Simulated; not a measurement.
Nudged elastic band, with input and output: Be2Zn5O8 (charge −2) (part 1 of 2)

The run: nudged elastic band of Be2Zn5O8 (defect cell, 15 atoms in the cell, total charge −2). Method and program: DFT PBE, scalar-relativistic, plane waves, PAW, no spin polarisation.

The structure derives from a Materials Project entry. It belongs to a series of runs on one base structure; here: band between the two ends. Figures and captions count atoms from 1; the log counts them from 0 in places.

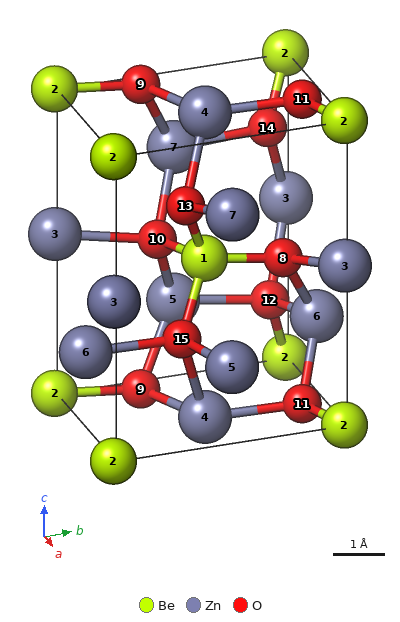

The starting structure (ball-and-stick view of the cell of the calculation, seen slightly off an axis; atoms are numbered from 1 in the order of the input). Near neighbours in the crystal (not all of them lie inside the picture): Be has 4 O at 1.60 to 1.75 Å; Zn has 4 O at 1.93 to 2.10 Å; O has 1 Be at 1.60 to 1.61 Å and 2 Zn at 1.93 to 1.95 Å; O has 1 Be at 1.73 to 1.75 Å and 3 Zn at 1.98 to 2.10 Å.

**Summary**

```tsv
quantity	value
outcome	converged
highest image above the start	0.705 eV
highest image above the end	0.859 eV
electrons treated	114
hardware	4 threads of Arm Neoverse V1, 24 GiB of memory available, shared host
wall time	5.8 min (CPU time 23 min)
peak memory	0.98 GiB
```

The order of the saddle point was not checked.

**The input**
```yaml
crystal:
  lattice:
    - [-2.2138986673, -2.2138986673, 4.3671220597]
    - [-2.2138986673, -2.2138986673, -4.3671220597]
    - [4.4277973346, -4.4277973346, 0.0]
  atoms:
    - { symbol: Be, position: [0.5093846078, 0.5078772579, 0.4988441746] }
    - { symbol: Be, position: [-0.0078772579, -0.0093846078, 0.0011558254] }
    - { symbol: Zn, position: [0.9887158768, -0.0062448619, 0.5234663147] }
    - { symbol: Zn, position: [0.5062448619, 0.5112841232, -0.0234663147] }
    - { symbol: Zn, position: [-0.0031003669, 0.5031003669, 0.25] }
    - { symbol: Zn, position: [0.5050319276, -0.0050319276, 0.25] }
    - { symbol: Zn, position: [-0.0055238885, 0.5055238885, 0.75] }
    - { symbol: O, position: [0.6124229321, 0.8217764393, 0.486352284] }
    - { symbol: O, position: [0.1090937982, 0.3336588698, 0.0012611855] }
    - { symbol: O, position: [0.1663411302, 0.3909062018, 0.4987388145] }
    - { symbol: O, position: [0.6782235607, 0.8875770679, 0.013647716] }
    - { symbol: O, position: [0.1157797737, 0.8911448951, 0.2294418136] }
    - { symbol: O, position: [0.6155816389, 0.3991736993, 0.7075797682] }
    - { symbol: O, position: [0.1008263007, 0.8844183611, 0.7924202318] }
    - { symbol: O, position: [0.6088551049, 0.3842202263, 0.2705581864] }
total_charge: -2
basis:
  ecutwfc: 420
kpoints:
  mp_grid: { grid: [4, 4, 4] }
hamiltonian:
  xc: pbe
scf:
  occupations: { method: gaussian, width: 0.05 }
output:
  forces: true
neb:
  images: 1
  f_tol: 0.05
  max_iterations: 60
  order_check: false
  final_atoms:
    - { symbol: Be, position: [0.5106314368, 0.4893685632, 0.5] }
    - { symbol: Be, position: [-0.0100625521, 0.0100625521, 0.0] }
    - { symbol: Zn, position: [0.9958976862, 0.0041023138, 0.5] }
    - { symbol: Zn, position: [0.5055339612, 0.0071930946, -0.2398620642] }
    - { symbol: Zn, position: [-0.0071930946, 0.4944660388, 0.2398620642] }
    - { symbol: Zn, position: [0.5055339612, 0.0071930946, 0.2398620642] }
    - { symbol: Zn, position: [-0.0071930946, 0.4944660388, 0.7601379358] }
    - { symbol: O, position: [0.6064761439, 0.8279959224, 0.5] }
    - { symbol: O, position: [0.0958689037, 0.3255237397, 0.0] }
    - { symbol: O, position: [0.1720040776, 0.3935238561, 0.5] }
    - { symbol: O, position: [0.6744762603, 0.9041310963, 0.0] }
    - { symbol: O, position: [0.1103983785, 0.8896016215, 0.2205997764] }
    - { symbol: O, position: [0.6186147767, 0.3813852233, 0.7069802667] }
    - { symbol: O, position: [0.1103983785, 0.8896016215, 0.7794002236] }
    - { symbol: O, position: [0.6186147767, 0.3813852233, 0.2930197333] }
```

Run as:
```bash
dft run input.yaml --threads 4 --pin off --max-ram 9216MiB --backend cpu --events-out ev --progress --plain --runs-dir out
```

**The program's output**
```
Warning: neb: disabling space-group detection — the band's intermediate images generally break the endpoint symmetry, so no spatial operation reduces the k-mesh or symmetrises the density, except that a semilocal band can use its path's symmetry ahead of convergence; time reversal is kept, so that k and −k are solved as one point where they differ and the mesh holds both, and exact exchange and, on two spinor components, a DFT+U term hold to it where the run has them: on two components no moment then forms, and a state that bears one, which a typed moment (crystal.atoms[].spin; refused beside efield: under a hybrid functional) reaches, can lie lower, under hf by electronvolts; crystal.symmetry.detect: false (a key that needs symmetry detection or time reversal refuses this as the deck is read) with time_reversal: false beside it drops time reversal too
Warning: between the path's two end points as given, atom 3 moves 3.028 Å, but a periodic copy of its final position lies 2.991 Å from its initial position (atoms with a nearer copy: 1). The path is placed between the positions as given. If the final geometry was wrapped back into the cell, it goes the long way round and its barrier is wrong: give each position of final_atoms that was wrapped, be it another atom's, in the copy that is meant, in a crystal or on a slab the one nearest to the atom's initial position, of atoms alone in their cell the one beside the others as in crystal.atoms, all in one place with crystal.atoms. If the atom really moves that far, or all atoms stand shifted by as much, ignore this warning
Engine: dft, aarch64-unknown-linux-gnu
Pseudopotentials: kind: paw
Pseudopotential: Be, paw, valence charge 2, recommended cutoff 420 eV (normal), Be.paw
Pseudopotential: Zn, paw, valence charge 12, recommended cutoff 420 eV (normal), Zn.paw
Pseudopotential: O, paw, valence charge 6, recommended cutoff 420 eV (normal), O.paw
Functional definition: PBE
  parameter kappa = 0.804
  parameter beta = 0.06672455060314922
  exchange = pbe_x(kappa = kappa, mu = beta*pi^2/3)
  correlation = pbe_c(beta = beta)
NEB image 0
Crystal: 15 atoms, lattice volume = 171.238 Å³
Basis set: ecut = 420 eV, 3325 PW (Γ), exchange–correlation on 72×72×90 points (8 copies of the dense FFT grid, shifted against one another)
Bands: 72, of which v1, the nominal top of the filled ones, is band 57 counted from 1 (56 counted from 0)
Symmetry: 1 space group operations
k-points: 36 of 64 (time reversal used)
Non-local potential: Be, projectors of the file, l = 0: 2, l = 1: 2, l = 2: 1
Non-local potential: Zn, projectors of the file, l = 0: 2, l = 1: 2, l = 2: 3, l = 3: 1
Non-local potential: O, projectors of the file, l = 0: 2, l = 1: 2, l = 2: 1
PAW form: soft (Blöchl's): semilocal exchange-correlation on the pseudo side does not see the compensation charge
PAW one-centre angular grid: Be, 110 points (default); XC on 64 Gauss nodes
PAW one-centre angular grid: Zn, 590 points (default); XC on 64 Gauss nodes
PAW one-centre angular grid: O, 110 points (default); XC on 64 Gauss nodes
Initial density: superposition of atomic densities (neutral atoms scaled as one to the charged cell's electrons: chi_scale 0, normalization atom), corrected by the library's trained network
Initial wavefunctions: pseudopotential atomic-orbital guess
Functional: x = pbe(κ = 0.804, μ = 0.2195149727645171), c = pbe(β = 0.06672455060314922)
SCF iter   1: F=—  HF=-21313.921002 eV  |F-HF|=—  |Δ(HF+E_count)|=         —  Δρ=8.01e-2  dr2=7.53e0  ethr=1.77e-3  ⟨swp⟩=6.1  Hψ=10961  notcnv=0  defer=116
preconditioner: auto → Resta (q_TF=auto, 2.549 Å⁻¹)  ε∞=6.7  [insulator: Δε(μ)=1.200 eV  Ē_g=12.703 eV  σ=0.050 eV  W_gap=1.00  n_scr=48 (ndim 8)  ℏωp=30.3 eV  f_vac=0.055  D(μ)=0.00/eV (n_scr^D=0)  ε∞_Penn≈6.7]
SCF iter   2: F=—  HF=-21311.838627 eV  |F-HF|=—  |Δ(HF+E_count)|=    2.08e0  Δρ=1.46e-2  dr2=4.13e-1  ethr=1.77e-3  ⟨swp⟩=2.7  Hψ=5066  notcnv=0  defer=310
SCF iter   3: F=—  HF=-21311.457475 eV  |F-HF|=—  |Δ(HF+E_count)|=   3.81e-1  Δρ=1.23e-2  dr2=3.92e-1  ethr=3.62e-4  ⟨swp⟩=2.1  Hψ=4986  notcnv=0  defer=310
SCF iter   4: F=—  HF=-21311.392697 eV  |F-HF|=—  |Δ(HF+E_count)|=   6.48e-2  Δρ=5.58e-3  dr2=1.17e-1  ethr=3.43e-4  ⟨swp⟩=2.2  Hψ=4097  notcnv=0  defer=310
SCF iter   5: F=—  HF=-21311.379631 eV  |F-HF|=—  |Δ(HF+E_count)|=   1.31e-2  Δρ=3.90e-3  dr2=2.79e-2  ethr=1.02e-4  ⟨swp⟩=2.1  Hψ=4994  notcnv=0  defer=304
SCF iter   6: F=—  HF=-21311.373535 eV  |F-HF|=—  |Δ(HF+E_count)|=   6.10e-3  Δρ=8.96e-4  dr2=3.33e-3  ethr=2.45e-5  ⟨swp⟩=2.2  Hψ=4312  notcnv=0  defer=304
SCF iter   7: F=—  HF=-21311.373653 eV  |F-HF|=—  |Δ(HF+E_count)|=   1.18e-4  Δρ=9.31e-4  dr2=1.32e-3  ethr=2.92e-6  ⟨swp⟩=2.0  Hψ=4073  notcnv=0  defer=304
SCF iter   8: F=—  HF=-21311.373531 eV  |F-HF|=—  |Δ(HF+E_count)|=   1.22e-4  Δρ=3.15e-4  dr2=1.25e-4  ethr=1.16e-6  ⟨swp⟩=2.0  Hψ=4196  notcnv=0  defer=304
SCF iter   9: F=—  HF=-21311.373519 eV  |F-HF|=—  |Δ(HF+E_count)|=   1.22e-5  Δρ=1.34e-4  dr2=2.48e-5  ethr=1.10e-7  ⟨swp⟩=2.0  Hψ=4052  notcnv=0  defer=304
SCF iter  10: F=—  HF=-21311.373724 eV  |F-HF|=—  |Δ(HF+E_count)|=   2.05e-4  Δρ=4.56e-5  dr2=5.03e-6  ethr=2.17e-8  ⟨swp⟩=2.0  Hψ=4065  notcnv=0  defer=304
SCF iter  11: F=—  HF=-21311.373730 eV  |F-HF|=—  |Δ(HF+E_count)|=   6.23e-6  Δρ=2.13e-5  dr2=6.01e-7  ethr=4.41e-9  ⟨swp⟩=2.0  Hψ=4068  notcnv=0  defer=304
SCF iter  12: F=—  HF=-21311.373730 eV  |F-HF|=—  |Δ(HF+E_count)|=   1.59e-7  Δρ=1.12e-5  dr2=1.59e-7  ethr=5.27e-10  ⟨swp⟩=2.0  Hψ=4063  notcnv=0  defer=304
SCF iter  13: F=-21311.373730 eV  HF=-21311.373730 eV  |F-HF|=5.75e-10  |Δ(HF+E_count)|=   1.83e-8  Δρ=3.40e-6  dr2=1.87e-8  ethr=8.77e-11  ⟨swp⟩=4.0  Hψ=8588  notcnv=0
SCF 1 converged in 13 iterations: F = -21311.373730 eV  dr2 = 1.87e-8
  greatest PAW one-centre occupation: 0.989 electrons in one spin orbital (limit 2), on the Zn atom at site 2 (counted from 0), in its partial waves of l = 2
NSCF: frozen V_eff on 36 k-points
NEB image 2
SCF iter   1: F=—  HF=-21314.100674 eV  |F-HF|=—  |Δ(HF+E_count)|=         —  Δρ=8.03e-2  dr2=7.60e0  ethr=1.77e-3  ⟨swp⟩=6.1  Hψ=10946  notcnv=0  defer=93
preconditioner: auto → Resta (q_TF=auto, 2.549 Å⁻¹)  ε∞=6.7  [insulator: Δε(μ)=1.200 eV  Ē_g=12.727 eV  σ=0.050 eV  W_gap=1.00  n_scr=48 (ndim 8)  ℏωp=30.3 eV  f_vac=0.057  D(μ)=0.00/eV (n_scr^D=0)  ε∞_Penn≈6.7]
SCF iter   2: F=—  HF=-21311.999061 eV  |F-HF|=—  |Δ(HF+E_count)|=    2.10e0  Δρ=1.47e-2  dr2=4.22e-1  ethr=1.77e-3  ⟨swp⟩=2.8  Hψ=5046  notcnv=0  defer=317
SCF iter   3: F=—  HF=-21311.613445 eV  |F-HF|=—  |Δ(HF+E_count)|=   3.86e-1  Δρ=1.23e-2  dr2=3.97e-1  ethr=3.70e-4  ⟨swp⟩=2.1  Hψ=4982  notcnv=0  defer=317
SCF iter   4: F=—  HF=-21311.547151 eV  |F-HF|=—  |Δ(HF+E_count)|=   6.63e-2  Δρ=5.60e-3  dr2=1.17e-1  ethr=3.49e-4  ⟨swp⟩=2.1  Hψ=4085  notcnv=0  defer=317
SCF iter   5: F=—  HF=-21311.533896 eV  |F-HF|=—  |Δ(HF+E_count)|=   1.33e-2  Δρ=3.93e-3  dr2=2.85e-2  ethr=1.03e-4  ⟨swp⟩=2.1  Hψ=4998  notcnv=0  defer=306
SCF iter   6: F=—  HF=-21311.527836 eV  |F-HF|=—  |Δ(HF+E_count)|=   6.06e-3  Δρ=8.89e-4  dr2=3.37e-3  ethr=2.50e-5  ⟨swp⟩=2.3  Hψ=4285  notcnv=0  defer=306
SCF iter   7: F=—  HF=-21311.528075 eV  |F-HF|=—  |Δ(HF+E_count)|=   2.40e-4  Δρ=9.76e-4  dr2=1.42e-3  ethr=2.96e-6  ⟨swp⟩=2.0  Hψ=4123  notcnv=0  defer=306
SCF iter   8: F=—  HF=-21311.527947 eV  |F-HF|=—  |Δ(HF+E_count)|=   1.28e-4  Δρ=3.09e-4  dr2=1.22e-4  ethr=1.24e-6  ⟨swp⟩=2.0  Hψ=4172  notcnv=0  defer=306
SCF iter   9: F=—  HF=-21311.527943 eV  |F-HF|=—  |Δ(HF+E_count)|=   3.70e-6  Δρ=1.36e-4  dr2=2.40e-5  ethr=1.07e-7  ⟨swp⟩=2.0  Hψ=4050  notcnv=0  defer=306
SCF iter  10: F=—  HF=-21311.528092 eV  |F-HF|=—  |Δ(HF+E_count)|=   1.49e-4  Δρ=4.66e-5  dr2=5.12e-6  ethr=2.10e-8  ⟨swp⟩=2.0  Hψ=4070  notcnv=0  defer=306
SCF iter  11: F=—  HF=-21311.528099 eV  |F-HF|=—  |Δ(HF+E_count)|=   7.26e-6  Δρ=2.42e-5  dr2=7.75e-7  ethr=4.49e-9  ⟨swp⟩=2.0  Hψ=4056  notcnv=0  defer=306
SCF iter  12: F=—  HF=-21311.528099 eV  |F-HF|=—  |Δ(HF+E_count)|=   2.09e-7  Δρ=1.26e-5  dr2=2.17e-7  ethr=6.79e-10  ⟨swp⟩=2.1  Hψ=4292  notcnv=0  defer=306
SCF iter  13: F=-21311.528099 eV  HF=-21311.528099 eV  |F-HF|=5.53e-10  |Δ(HF+E_count)|=   5.97e-9  Δρ=3.61e-6  dr2=2.16e-8  ethr=8.77e-11  ⟨swp⟩=4.0  Hψ=8578  notcnv=0
SCF 2 converged in 13 iterations: F = -21311.528099 eV  dr2 = 2.16e-8
  greatest PAW one-centre occupation: 0.988 electrons in one spin orbital (limit 2), on the Zn atom at site 2 (counted from 0), in its partial waves of l = 2
NSCF: frozen V_eff on 36 k-points
NEB end point (image 0): max|allowed force component| = 4.787e-3 eV/Å (the criterion of neb.relax_end_points is 1.000e-2)
NEB end point (image 2): max|allowed force component| = 7.770e-3 eV/Å (the criterion of neb.relax_end_points is 1.000e-2)
NEB image 1
SCF iter   1: F=—  HF=-21304.065359 eV  |F-HF|=—  |Δ(HF+E_count)|=         —  Δρ=8.69e-2  dr2=9.51e0  ethr=1.77e-3  ⟨swp⟩=5.7  Hψ=10989  notcnv=0  defer=167
preconditioner: auto → Resta (q_TF=auto, 2.549 Å⁻¹)  ε∞=6.6  [insulator: Δε(μ)=1.114 eV  Ē_g=12.766 eV  σ=0.050 eV  W_gap=1.00  n_scr=48 (ndim 8)  ℏωp=30.3 eV  f_vac=0.047  D(μ)=0.00/eV (n_scr^D=0)  ε∞_Penn≈6.6]
SCF iter   2: F=—  HF=-21301.616938 eV  |F-HF|=—  |Δ(HF+E_count)|=    2.45e0  Δρ=1.86e-2  dr2=5.02e-1  ethr=1.77e-3  ⟨swp⟩=3.0  Hψ=5516  notcnv=0  defer=301
SCF iter   3: F=—  HF=-21301.158606 eV  |F-HF|=—  |Δ(HF+E_count)|=   4.58e-1  Δρ=1.29e-2  dr2=4.47e-1  ethr=4.40e-4  ⟨swp⟩=2.1  Hψ=5284  notcnv=0  defer=304
SCF iter   4: F=—  HF=-21301.075136 eV  |F-HF|=—  |Δ(HF+E_count)|=   8.35e-2  Δρ=5.48e-3  dr2=1.15e-1  ethr=3.92e-4  ⟨swp⟩=2.0  Hψ=4288  notcnv=0  defer=304
SCF iter   5: F=—  HF=-21301.066829 eV  |F-HF|=—  |Δ(HF+E_count)|=   8.31e-3  Δρ=3.99e-3  dr2=2.50e-2  ethr=1.01e-4  ⟨swp⟩=2.0  Hψ=5267  notcnv=0  defer=313
SCF iter   6: F=—  HF=-21301.061610 eV  |F-HF|=—  |Δ(HF+E_count)|=   5.22e-3  Δρ=1.38e-3  dr2=4.56e-3  ethr=2.19e-5  ⟨swp⟩=2.0  Hψ=4549  notcnv=0  defer=313
SCF iter   7: F=—  HF=-21301.060646 eV  |F-HF|=—  |Δ(HF+E_count)|=   9.64e-4  Δρ=6.27e-4  dr2=1.14e-3  ethr=4.00e-6  ⟨swp⟩=2.0  Hψ=4968  notcnv=0  defer=311
SCF iter   8: F=—  HF=-21301.061023 eV  |F-HF|=—  |Δ(HF+E_count)|=   3.76e-4  Δρ=5.48e-4  dr2=3.88e-4  ethr=9.98e-7  ⟨swp⟩=2.0  Hψ=4040  notcnv=0  defer=311
SCF iter   9: F=—  HF=-21301.060974 eV  |F-HF|=—  |Δ(HF+E_count)|=   4.83e-5  Δρ=2.06e-4  dr2=5.16e-5  ethr=3.40e-7  ⟨swp⟩=2.0  Hψ=4112  notcnv=0  defer=311
SCF iter  10: F=—  HF=-21301.061170 eV  |F-HF|=—  |Δ(HF+E_count)|=   1.95e-4  Δρ=4.25e-5  dr2=4.16e-6  ethr=4.52e-8  ⟨swp⟩=2.0  Hψ=4040  notcnv=0  defer=311
SCF iter  11: F=—  HF=-21301.061174 eV  |F-HF|=—  |Δ(HF+E_count)|=   4.00e-6  Δρ=4.70e-5  dr2=2.88e-6  ethr=3.65e-9  ⟨swp⟩=2.0  Hψ=4155  notcnv=0  defer=311
SCF iter  12: F=—  HF=-21301.061173 eV  |F-HF|=—  |Δ(HF+E_count)|=   6.08e-7  Δρ=1.88e-5  dr2=6.17e-7  ethr=2.53e-9  ⟨swp⟩=2.1  Hψ=4175  notcnv=0  defer=311
SCF iter  13: F=—  HF=-21301.061173 eV  |F-HF|=—  |Δ(HF+E_count)|=   7.42e-8  Δρ=7.03e-6  dr2=1.00e-7  ethr=5.41e-10  ⟨swp⟩=2.0  Hψ=3629  notcnv=0  defer=311
SCF iter  14: F=-21301.061173 eV  HF=-21301.061173 eV  |F-HF|=3.72e-9  |Δ(HF+E_count)|=   2.32e-8  Δρ=3.73e-6  dr2=2.24e-8  ethr=8.77e-11  ⟨swp⟩=4.0  Hψ=8610  notcnv=0
SCF 3 converged in 14 iterations: F = -21301.061173 eV  dr2 = 2.24e-8
  greatest PAW one-centre occupation: 0.991 electrons in one spin orbital (limit 2), on the Zn atom at site 3 (counted from 0), in its partial waves of l = 2
NEB iter   1: max|band force component| = 5.183e1 eV/Å  barrier→ = 10.3126 eV  barrier← = 10.4669 eV  Δτ_max = 0.1667 Å  (40 SCF iters)
NEB image 1
Initial density: handed on by an earlier stage of this run
Initial wavefunctions: those handed on with the density
iter 1 solved again at ethr=4.51e-4 eV; its pass at ethr=3.10e-3 eV (dr2=5.14e-1 eV) is discarded
SCF iter   1: F=—  HF=-21308.516436 eV  |F-HF|=—  |Δ(HF+E_count)|=         —  Δρ=2.46e-2  dr2=5.18e-1  ethr=4.51e-4  ⟨swp⟩=3.1  Hψ=11466  notcnv=0
preconditioner: auto → Resta (q_TF=auto, 2.549 Å⁻¹)  ε∞=5.9  [insulator: Δε(μ)=1.133 eV  Ē_g=13.682 eV  σ=0.050 eV  W_gap=1.00  n_scr=48 (ndim 8)  ℏωp=30.3 eV  f_vac=0.031  D(μ)=0.00/eV (n_scr^D=0)  ε∞_Penn≈5.9]
SCF iter   2: F=—  HF=-21308.413296 eV  |F-HF|=—  |Δ(HF+E_count)|=   1.03e-1  Δρ=9.04e-3  dr2=7.18e-2  ethr=4.51e-4  ⟨swp⟩=2.2  Hψ=5190  notcnv=0
SCF iter   3: F=—  HF=-21308.399616 eV  |F-HF|=—  |Δ(HF+E_count)|=   1.37e-2  Δρ=4.38e-3  dr2=2.22e-2  ethr=6.30e-5  ⟨swp⟩=2.0  Hψ=5275  notcnv=0  defer=283
SCF iter   4: F=—  HF=-21308.398032 eV  |F-HF|=—  |Δ(HF+E_count)|=   1.58e-3  Δρ=1.83e-3  dr2=3.22e-3  ethr=1.95e-5  ⟨swp⟩=2.0  Hψ=4578  notcnv=0  defer=283
SCF iter   5: F=—  HF=-21308.398152 eV  |F-HF|=—  |Δ(HF+E_count)|=   1.20e-4  Δρ=5.10e-4  dr2=9.25e-4  ethr=2.83e-6  ⟨swp⟩=2.0  Hψ=5001  notcnv=0  defer=299
SCF iter   6: F=—  HF=-21308.398054 eV  |F-HF|=—  |Δ(HF+E_count)|=   9.83e-5  Δρ=2.72e-4  dr2=1.61e-4  ethr=8.11e-7  ⟨swp⟩=2.0  Hψ=4057  notcnv=0  defer=299
SCF iter   7: F=—  HF=-21308.398034 eV  |F-HF|=—  |Δ(HF+E_count)|=   2.00e-5  Δρ=1.33e-4  dr2=3.30e-5  ethr=1.41e-7  ⟨swp⟩=2.0  Hψ=4186  notcnv=0  defer=299
SCF iter   8: F=—  HF=-21308.398151 eV  |F-HF|=—  |Δ(HF+E_count)|=   1.18e-4  Δρ=5.12e-5  dr2=6.41e-6  ethr=2.89e-8  ⟨swp⟩=2.0  Hψ=4170  notcnv=0  defer=299
SCF iter   9: F=—  HF=-21308.398153 eV  |F-HF|=—  |Δ(HF+E_count)|=   1.44e-6  Δρ=4.30e-5  dr2=2.30e-6  ethr=5.62e-9  ⟨swp⟩=2.0  Hψ=4309  notcnv=0  defer=299
SCF iter  10: F=—  HF=-21308.398152 eV  |F-HF|=—  |Δ(HF+E_count)|=   7.03e-7  Δρ=7.95e-6  dr2=1.05e-7  ethr=2.02e-9  ⟨swp⟩=2.0  Hψ=4309  notcnv=0  defer=299
SCF iter  11: F=-21308.398152 eV  HF=-21308.398152 eV  |F-HF|=5.17e-8  |Δ(HF+E_count)|=   1.06e-7  Δρ=7.12e-6  dr2=6.49e-8  ethr=8.77e-11  ⟨swp⟩=4.0  Hψ=8865  notcnv=0
SCF 4 converged in 11 iterations: F = -21308.398152 eV  dr2 = 6.49e-8
  greatest PAW one-centre occupation: 0.992 electrons in one spin orbital (limit 2), on the Zn atom at site 3 (counted from 0), in its partial waves of l = 2
NEB iter   2: max|band force component| = 1.558e1 eV/Å  barrier→ = 2.9756 eV  barrier← = 3.1299 eV  Δτ_max = 0.1590 Å  (11 SCF iters)
[... from here on the SCF iterations and repeated set-up lines of each step are left out, up to the last step ...]
NEB image 1
SCF 5 converged in 10 iterations: F = -21309.807545 eV  dr2 = 8.88e-8
NEB iter   3: max|band force component| = 8.384e0 eV/Å  barrier→ = 1.5662 eV  barrier← = 1.7206 eV  Δτ_max = 0.1786 Å  (10 SCF iters)
NEB image 1
SCF 6 converged in 11 iterations: F = -21310.502720 eV  dr2 = 7.91e-9
NEB iter   4: max|band force component| = 3.842e0 eV/Å  barrier→ = 0.8710 eV  barrier← = 1.0254 eV  Δτ_max = 0.0382 Å  (11 SCF iters)
NEB image 1
SCF 7 converged in 8 iterations: F = -21310.659215 eV  dr2 = 3.83e-8
```
